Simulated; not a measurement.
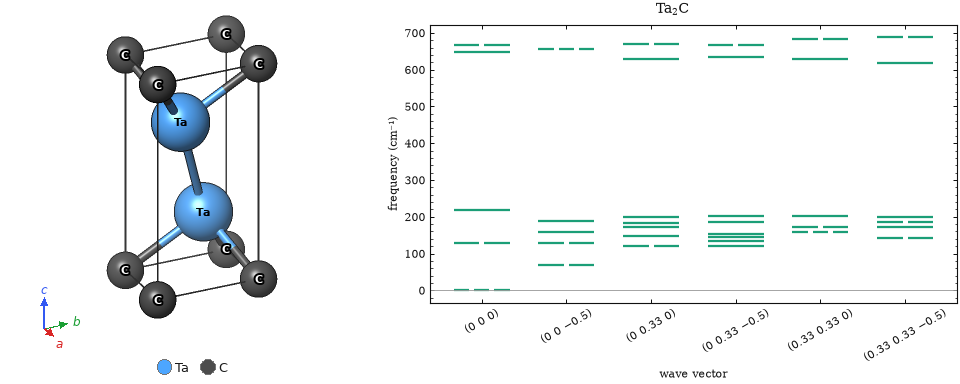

Plotted: phonon frequencies at several wave vectors (in fractions of the reciprocal vectors of the given cell) for Ta₂C, space group P-3m1 (No. 164). Imaginary frequencies are drawn as negative. The cell is drawn beside the plot.

Starting cell:
```xyz
3
Lattice="3.0959 0.0000 0.0000 -1.5479 2.6811 0.0000 0.0000 0.0000 4.9202" Properties=species:S:1:pos:R:3 pbc="T T T"
Ta    0.0000    1.7874    1.2440
Ta    1.5479    0.8937    3.6762
C     0.0000    0.0000    0.0000
```

Method: harmonic phonon frequencies at the irreducible points of a q mesh with atoms at rest in the given cell, q in fractions of the reciprocal cell vectors, no long-range term at q = 0, imaginary frequencies are negative, the first points where there are many; plane waves with PAW datasets. Level: PBEsol, no spin polarisation.

| setting | value |
| --- | --- |
| wave cutoff | 420 eV |
| k mesh | 18×18×8 |
| occupations | Fermi–Dirac |
| smearing width | 0.15 eV |
| pressure | 0 GPa |
| phonon method | linear response |
| q mesh | 3×3×2 |

Q: Is the structure dynamically stable by these modes?

A: No frequency is imaginary, so the structure is stable to these displacements at the wave vectors computed.

Q: Where does the highest mode lie?

A: The highest mode among the wave vectors computed lies at 688.0 cm⁻¹, at (0.33 0.33 −0.5).

Keep in mind: levels loosely converged; metal sensitive to the k mesh; phonon interpolation lacks quadrupole term.

Run time: the PBEsol phonon run behind this took 15 min on 2 threads of Arm Neoverse V2, with a peak memory of 2.7 GiB. Launch command: `dft run input.yaml --threads 2 --pin off --max-ram 6144MiB --backend cpu --events-out ev --progress --plain --runs-dir out`. The host was shared, and the program was a development build.
